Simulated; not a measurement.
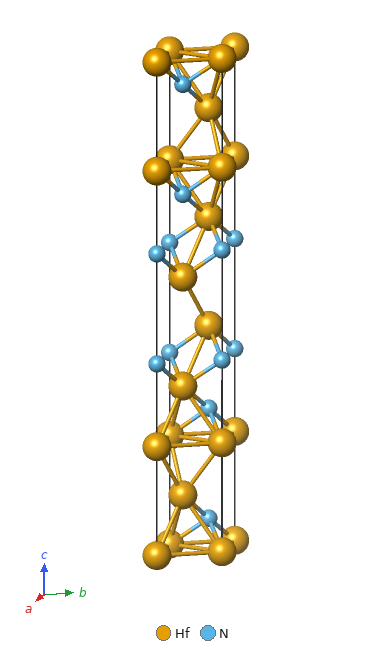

The structure above is drawn in ball-and-stick style and viewed slightly off an axis. One conventional unit cell is framed, with atoms on its boundary repeated.

Hf$_{3}$N$_{2}$, space group R-3m (No. 166), a = 3.23 Å, b = 3.23 Å, c = 23.39 Å, α = 90.00°, β = 90.00°, γ = 120.00°.

Method used: DFT PBEsol, scalar-relativistic, plane waves, PAW. It ran with wavefunction cutoff 420 eV, k-points about 0.19 Å⁻¹ apart, Gaussian smearing of 0.1 eV, no spin polarisation.

How large a gap does the method give, if there is one?

Answer. No gap: in this calculation bands cross the Fermi level.

Which way would the volume go on relaxing?

Answer. The computed pressure is -6.9 GPa (stretched: it would shrink).

The structure comes from a structure listed in the Materials Project. Earlier steps of the study may have refined or changed the cell and positions. It went into a calculation with the program.

At this level of theory the cell isn't at rest (stretched, at -7 GPa), so its distances can differ from those at equilibrium, the more so the softer the solid.

Run time: the PBEsol single point behind this (5 atoms in its input) took 3.7 min of wall time on one thread of Intel Xeon Platinum 8259CL (Skylake/Cascade Lake), with a peak memory of 1.4 GiB. The host was shared, and the program was a development build.
